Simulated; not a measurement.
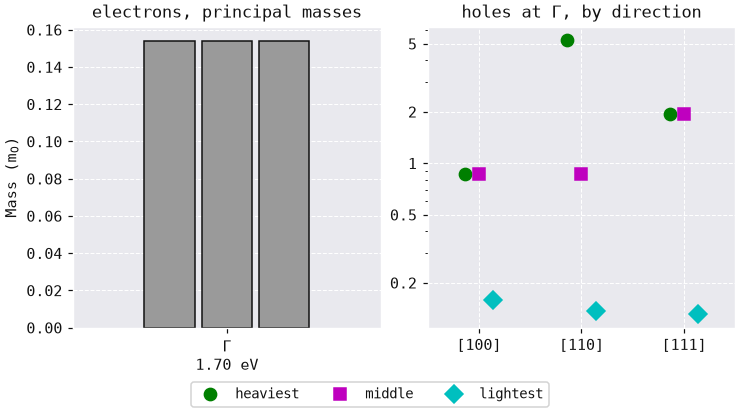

Effective masses at the band extrema of zincblende GaN, space group F-43m, 2 atoms in the primitive cell, in a cell relaxed beforehand (cubic a = 4.498 Å), in units of the free-electron mass, from finite differences of the levels. Left, the three principal masses of each conduction valley, with its energy above the valence top; right, the masses of the bands that meet at the valence top.

Level of theory: PBEsol, built-in PAW set, no spin polarisation, no spin-orbit coupling, 8×8×8 k mesh, 420 eV cutoff, fixed occupations.

**What are the masses of the lowest valley?**

It lies at Γ, 1.70 eV above the valence top, and is isotropic with m* = 0.154.

**How do the hole masses depend on direction?**

Along [100] 0.864, 0.864 and 0.158; along [110] 5.22, 0.864 and 0.137; along [111] 1.95, 1.95 and 0.131.

The PAW data sets were made with another functional. LDA, GGA and most meta-GGA functionals understate gaps. The usual form of GaN is wurtzite. Without spin-orbit coupling the bands that meet at the top aren't the heavy and light holes of experiment. An understated gap makes light masses too light.

Timing: the run behind this (2 atoms in its input) needed 1.6 s (wall time) on one thread of Arm Neoverse V2, with a peak memory of 0.23 GiB. The command was `dft run input.yaml --threads 1 --pin off --max-ram 3072MiB --backend cpu --events-out ev --progress --plain --runs-dir out`. The host was shared with other jobs. The program was a development build.
